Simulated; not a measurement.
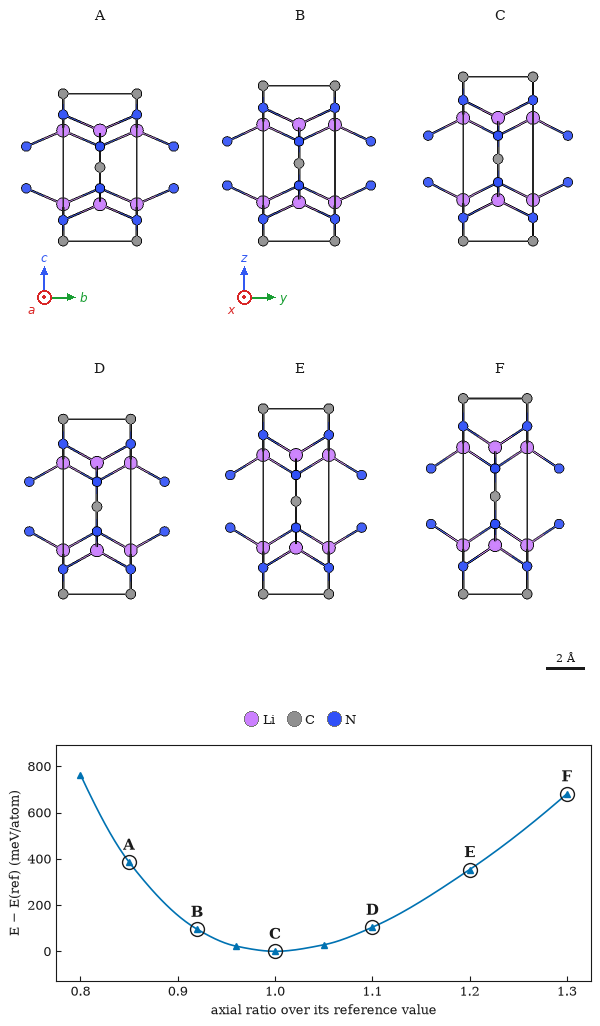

Crystalline Li$_{2}$CN$_{2}$ (I4/mmm): the ratio of the cell's length along z to its lengths across, counted as 1 for the reference, is changed at fixed volume (a c/a path), with the atoms kept at their fractional coordinates. x, y and z are the Cartesian axes of the input. The lettered frames are marked on the plot. A ball-and-stick model of the conventional cell (2 times the calculation's cell), seen along the a axis. Lengths and directions refer to the drawn axes.

Method: DFT LDA, scalar-relativistic, plane waves, PAW. Set-up: plane-wave cutoff 420 eV; k-point mesh 10 × 10 × 10; occupations gaussian; smearing width 0.05 eV; no spin polarisation. Energies (free energies at the smearing named) are counted from the cell as listed in its source, which wasn't relaxed.

What does the scan show?

Answer. The lowest computed point lies at the relative ratio 1.00 (0 meV/atom). At the ends of the scan the energy is 764 meV/atom (0.80) and 681 meV/atom (1.30). The unrelaxed reference is under a pressure of −3.1 GPa. The distortion keeps the space group I4/mmm. At the relative ratio 1.30 the cell of the drawing goes a 3.687 → 3.378 Å, b 3.687 → 3.378 Å, c 8.668 → 10.325 Å.

Time and hardware: 9 of the runs behind this (LDA single point; inputs of 5 atoms) took 2.7 to 3.5 s of wall time each (median 3 s), on one thread (processor not recorded). The program was a development build.
